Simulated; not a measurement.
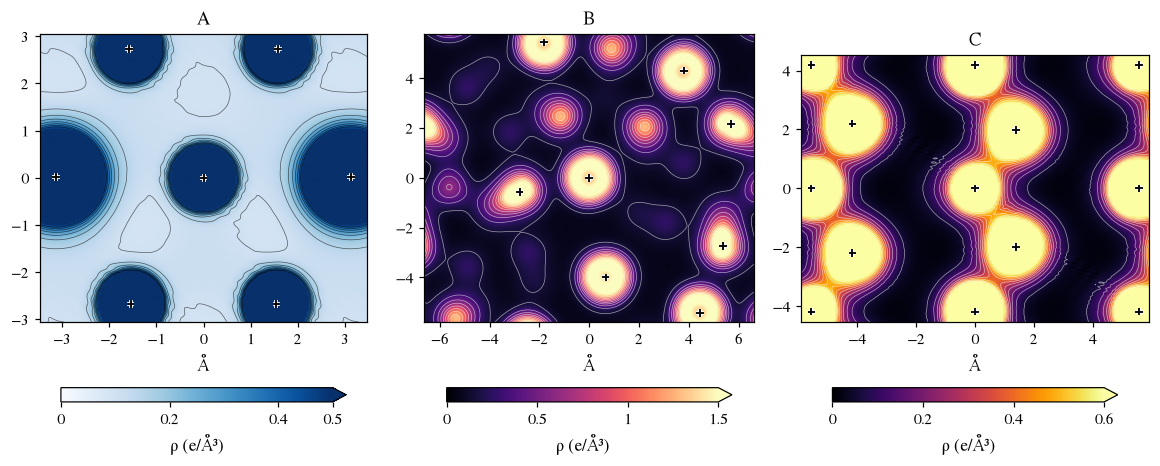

The valence pseudo-density of 3 systems, each on a plane through atoms (crosses mark nuclei in the plane).

All numbers below come from DFT PBEsol, scalar-relativistic, plane waves, PAW.

System 1: La$_{2}$C$_{3}$, the (111) plane of the conventional cell. Space group I-43d; changed on purpose from its base cell (volume × 1.06, shape and atoms relaxed); computed pressure about −5 GPa in this cell.

```yaml
crystal:
  lattice:
    - [8.87202, 0.00000, 0.00000]
    - [0.00000, 8.87202, 0.00000]
    - [0.00000, 0.00000, 8.87202]
  atoms:
    - { symbol: La, position: [0.05212, 0.05212, 0.05212] }
    - { symbol: La, position: [0.55212, 0.55212, 0.55212] }
    - { symbol: La, position: [0.30212, 0.69788, 0.19788] }
    - { symbol: La, position: [0.80212, 0.19788, 0.69788] }
    - { symbol: La, position: [0.94788, 0.44788, 0.05212] }
    - { symbol: La, position: [0.44788, 0.94788, 0.55212] }
    - { symbol: La, position: [0.19788, 0.30212, 0.69788] }
    - { symbol: La, position: [0.69788, 0.80212, 0.19788] }
    - { symbol: La, position: [0.05212, 0.94788, 0.44788] }
    - { symbol: La, position: [0.55212, 0.44788, 0.94788] }
    - { symbol: La, position: [0.30212, 0.30212, 0.30212] }
    - { symbol: La, position: [0.80212, 0.80212, 0.80212] }
    - { symbol: La, position: [0.44788, 0.05212, 0.94788] }
    - { symbol: La, position: [0.94788, 0.55212, 0.44788] }
    - { symbol: La, position: [0.69788, 0.19788, 0.30212] }
    - { symbol: La, position: [0.19788, 0.69788, 0.80212] }
    - { symbol: C, position: [0.30013, 0.00000, 0.25000] }
    - { symbol: C, position: [0.80013, 0.50000, 0.75000] }
    - { symbol: C, position: [0.25000, 0.44987, 0.00000] }
    - { symbol: C, position: [0.75000, 0.94987, 0.50000] }
    - { symbol: C, position: [0.19987, 0.00000, 0.75000] }
    - { symbol: C, position: [0.69987, 0.50000, 0.25000] }
    - { symbol: C, position: [0.75000, 0.05013, 0.00000] }
    - { symbol: C, position: [0.25000, 0.55013, 0.50000] }
    - { symbol: C, position: [0.25000, 0.30013, 0.00000] }
    - { symbol: C, position: [0.75000, 0.80013, 0.50000] }
    - { symbol: C, position: [0.00000, 0.25000, 0.44987] }
    - { symbol: C, position: [0.50000, 0.75000, 0.94987] }
    - { symbol: C, position: [0.75000, 0.19987, 0.00000] }
    - { symbol: C, position: [0.25000, 0.69987, 0.50000] }
    - { symbol: C, position: [0.00000, 0.75000, 0.05013] }
    - { symbol: C, position: [0.50000, 0.25000, 0.55013] }
    - { symbol: C, position: [0.05013, 0.00000, 0.75000] }
    - { symbol: C, position: [0.55013, 0.50000, 0.25000] }
    - { symbol: C, position: [0.00000, 0.25000, 0.30013] }
    - { symbol: C, position: [0.50000, 0.75000, 0.80013] }
    - { symbol: C, position: [0.44987, 0.00000, 0.25000] }
    - { symbol: C, position: [0.94987, 0.50000, 0.75000] }
    - { symbol: C, position: [0.00000, 0.75000, 0.19987] }
    - { symbol: C, position: [0.50000, 0.25000, 0.69987] }
```

System 2: GaAgSe$_{2}$, the (11̄0) plane of the conventional cell. Space group I-42d; a generated structure, not necessarily the stable one.

```yaml
crystal:
  lattice:
    - [5.91655, 0.00000, 0.00000]
    - [0.00000, 5.91655, 0.00000]
    - [0.00000, 0.00000, 11.10948]
  atoms:
    - { symbol: Ga, position: [0.00000, 0.00000, 0.50000] }
    - { symbol: Ga, position: [0.50000, 0.50000, 0.00000] }
    - { symbol: Ga, position: [0.50000, 0.00000, 0.25000] }
    - { symbol: Ga, position: [0.00000, 0.50000, 0.75000] }
    - { symbol: Ag, position: [0.00000, 0.00000, 0.00000] }
    - { symbol: Ag, position: [0.50000, 0.50000, 0.50000] }
    - { symbol: Ag, position: [0.00000, 0.50000, 0.25000] }
    - { symbol: Ag, position: [0.50000, 0.00000, 0.75000] }
    - { symbol: Se, position: [0.27509, 0.25000, 0.12500] }
    - { symbol: Se, position: [0.77509, 0.75000, 0.62500] }
    - { symbol: Se, position: [0.75000, 0.22491, 0.37500] }
    - { symbol: Se, position: [0.25000, 0.72491, 0.87500] }
    - { symbol: Se, position: [0.22491, 0.25000, 0.62500] }
    - { symbol: Se, position: [0.72491, 0.75000, 0.12500] }
    - { symbol: Se, position: [0.25000, 0.77509, 0.37500] }
    - { symbol: Se, position: [0.75000, 0.27509, 0.87500] }
```

System 3: Mg$_{3}$Cd, the (001) plane of the conventional cell. Space group P6₃/mmc.

```
Mg Cd
1.0
     6.24616    0.00000    0.00000
    -3.12308    5.40933    0.00000
     0.00000    0.00000    5.00963
Mg Cd
6 2
Direct
  0.83156 0.66312 0.25000
  0.16844 0.83156 0.75000
  0.33688 0.16844 0.25000
  0.16844 0.33688 0.75000
  0.83156 0.16844 0.25000
  0.66312 0.83156 0.75000
  0.33333 0.66667 0.25000
  0.66667 0.33333 0.75000
```

Match each panel to its system.

Panel A is system 3, Mg$_{3}$Cd: the plane holds Mg and Cd. Mg–Mg (3.09 Å): the density is about 0.1 e/Å³ at the midpoint. Panel B is system 1, La$_{2}$C$_{3}$: the plane holds La and C. La–C (2.85 Å): the density is about 0.22 e/Å³ at the midpoint. Panel C is system 2, GaAgSe$_{2}$: the plane holds Ga, Ag and Se. Ga–Se (2.43 Å): ρ at the midpoint is about 0.52 e/Å³.

Wall-clock times: PBEsol cell relaxation (2 runs, 8 atoms), 79 s to 3.7 min each on 4 threads of AMD EPYC (Zen 3); PBEsol relaxation (20 atoms), 3 min on 4 threads of Intel Xeon at 2.5 GHz (Skylake/Cascade Lake). Launch command: `dft run input.yaml --threads 4 --pin off --max-ram 10240MiB --backend cpu --events-out ev --progress --plain --runs-dir out`. This isn't a like-for-like benchmark. The hosts were shared, so the times are rough. The program was a development build.
